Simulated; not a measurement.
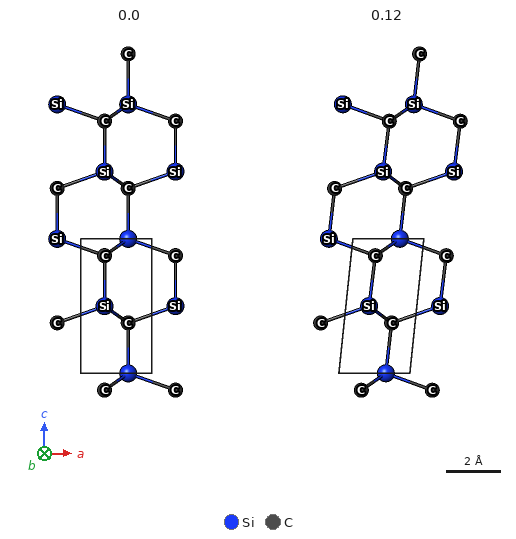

Solid SiC (set up in P6_3mc), under shear of c along a (cell held, atoms relaxed), with energies (extrapolated to zero smearing) counted from the relaxed crystal, which is the row at zero. The picture shows the first and the last member. The picture is a ball-and-stick view of the cell of the calculation, repeated 1 × 1 × 2 with one cell outlined, seen along the b axis.

Computed with an electronic-structure code: DFT r2SCAN, scalar-relativistic, plane waves, PAW. Set-up: plane-wave cutoff 500 eV; k-point mesh 12 × 12 × 6; occupations gaussian; smearing width 0.02 eV; no spin polarisation; atoms relaxed in a fixed cell; force threshold 0.008 eV/Å.

```csv
strain,energy (meV/atom),a (Å),c (Å),band gap (eV)
0.0,0.00,3.075,5.048,2.65
0.02,2.13,3.075,5.049,2.61
0.04,?,?,?,?
0.06,19.04,3.075,5.057,2.48
0.08,33.69,3.075,5.064,2.41
0.12,74.84,3.075,5.085,2.31
```

Estimate the missing row from the others, and compare with the calculation.

A parabola through three neighbouring rows (0.0, 0.02, 0.06) gives, with Lagrange weights, (−0.3333)(0.00) + (1.0000)(2.13) + (0.3333)(19.04) = 8.48 meV/atom. The calculation gives 8.49 meV/atom (a = 3.075 Å, c = 5.052 Å). The estimate is 0.01 meV/atom too low. For the gap a parabola through the rows 0.0, 0.02, 0.06 gives 2.55 eV, and the calculation 2.54 eV (semilocal gaps, lower than measured ones as a rule). From the first member to the last: C–Si 1.883 → 1.926 Å, C–Si 1.883 → 1.856 Å, C–Si 1.897 → 1.907 Å.

The whole series:

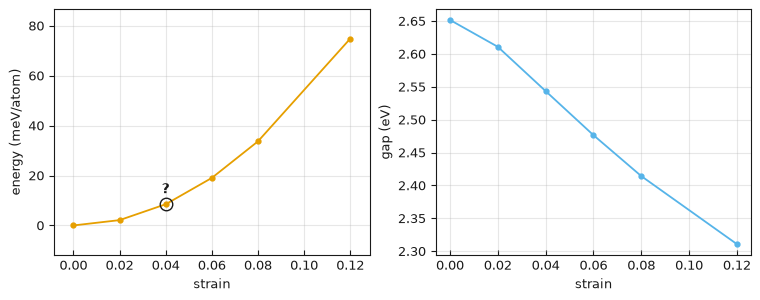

Whether another phase lies lower wasn't checked.

Wall-clock times with 4 atoms in the input, where recorded: r2SCAN single point, 6.9 s on one thread of Intel Xeon Platinum 8375C (Ice Lake); r2SCAN relaxation (5 runs), 2.9 to 3.7 min each on one thread of Intel Xeon at 2.5 GHz (Skylake/Cascade Lake). Launch command: `dft run input.yaml --threads 1 --pin off --max-ram 2560MiB --backend cpu --events-out ev --progress --plain --runs-dir out`. This isn't a like-for-like benchmark. The hosts were shared, and the program was a development build.
